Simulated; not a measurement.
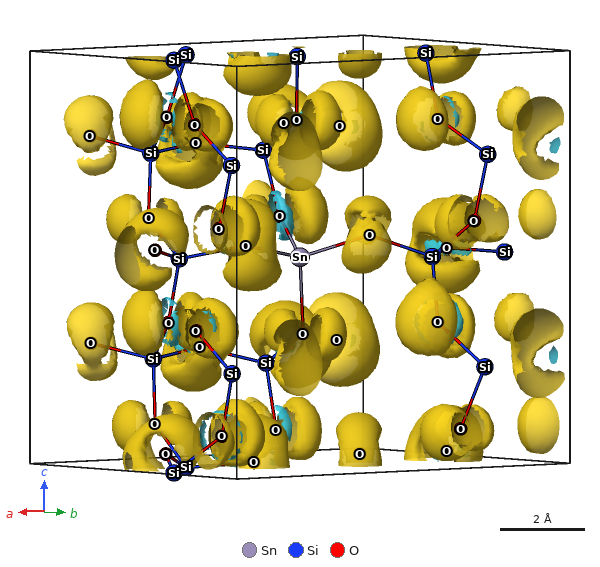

The picture shows: Sn on a silicon site in SiO2 (48-site supercell, charge +1 at the neutral defect's positions). Change of density from the neutral defect, for each electron removed, positive where density is lost: yellow surfaces at +0.003 and cyan ones at −0.003 1/Å³, in the supercell (defect at the centre) seen at an oblique angle (the regions close to the nuclei are left out). Cores are masked to 0.9 Å (Sn), 0.8 Å (Si) and 0.6 Å (O).

Host space group Ima2; k mesh 1×2×1, Gaussian smearing of 0.05 eV; spin-polarised; the charge is compensated by a uniform background, with no correction for the cell's size. The whole host distorts in the relaxation (its database cell isn't a minimum at this level), so more than the defect changes. The Sn atom has relaxed 0.5 Å away from where it was put; distances are from its end position. Periodic copies of the defect are only 8.0 Å apart, so its states may overlap. The defect started at one place with small seeded moments; other sites and spin states weren't tried.

Computed with DFT PBE, scalar-relativistic, plane waves, PAW.

Core electrons are frozen (PAW), so the fields are smoothed inside the atomic spheres.

Question: Where does the charge come from or go?

Answer: The map is the change of the whole density, so it holds the host's screening as well as the carrier: under 10 % of it stands above the even share that like atoms far from the site hold, and about 15 % lies on the five atoms within 2.0 Å of the site, out of 48. Shares are sums over atomic cells sized by the Bader volumes. Semilocal functionals spread out holes in oxides and halides, where they can trap themselves on one or two anions. The moment goes from 0.0 to 0.9 μB; a value that isn't whole means levels partly filled under the smearing. The moment changes by about one μB, so the electron removed is of one spin; this alone doesn't say whether it belongs to the defect or to a host band.

Run times: 4.8 min (charged defect), 8.8 s (perfect supercell) and 4 min (neutral defect), on 4 threads of Arm Neoverse N1, with other jobs on the host.
